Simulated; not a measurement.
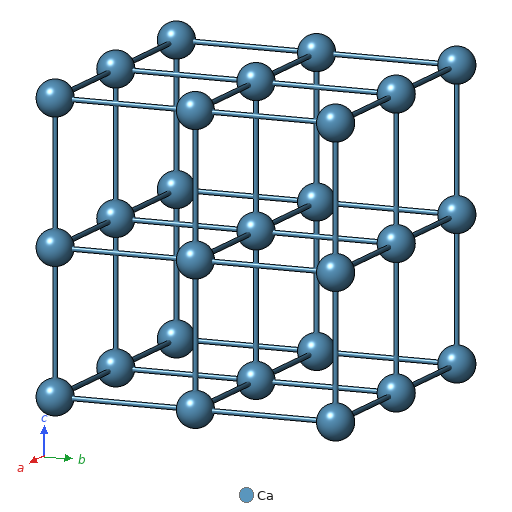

System: Ca, space group Pm-3m (No. 221). The picture shows the cell.

Structure:
```xyz
8
Lattice="6.8944 0.0000 0.0000 0.0000 -6.8944 0.0000 0.0000 0.0000 -6.8944" Properties=species:S:1:pos:R:3 pbc="T T T"
Ca    0.0000   -3.4472   -3.4472
Ca    0.0000   -3.4472    0.0000
Ca    0.0000    0.0000   -3.4472
Ca    0.0000    0.0000    0.0000
Ca    3.4472   -3.4472   -3.4472
Ca    3.4472   -3.4472    0.0000
Ca    3.4472    0.0000   -3.4472
Ca    3.4472    0.0000    0.0000
```

Method: one atom of a crystal moved along a line, all else fixed, by plane-wave density functional theory with PAW datasets, free energies less that of the undisturbed cell, pressure positive in compression; scalar-relativistic. Level: PBEsol, no spin polarisation.

wave cutoff 420 eV; k mesh 10×10×10; occupations Gaussian; smearing width 0.15 eV; k shift (0, 0, 0) (mesh steps); start relaxed; moved atom 1; direction (0, 1, 0) (Cartesian unit vector).

Describe the result: the energy change, force along the direction (sum over moved atoms) and pressure against displacement. The displacement takes the values −0.4500, −0.2250, 0.0000, 0.3375 Å.

The energy rises on both sides of the starting structure, which is therefore the lowest of these points. The energy change is 0.2243 eV/cell at displacement −0.4500 Å and 0.1236 eV/cell at 0.3375 Å; the lowest computed point is at displacement 0.0000 Å (0.0000 eV/cell), and no other minimum shows among the points. The force along the direction (sum over moved atoms) falls from 1.04 eV/Å at displacement −0.4500 Å to −0.75 eV/Å at 0.3375 Å, and changes sign near 0.00 Å. The pressure goes from 0.228 GPa at displacement −0.4500 Å to 0.178 GPa at 0.3375 Å, not monotonically, with a low of 0.107 GPa at 0.0000 Å.

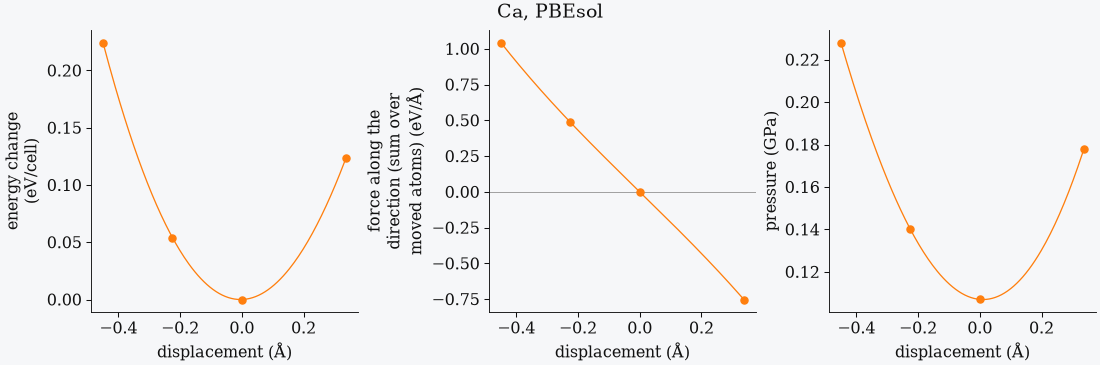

Run times: 4 of the runs behind this (PBEsol single point; inputs of 8 atoms) took 49 s to 2.2 min of wall time each, on one thread (processor not recorded). The program was a development build.
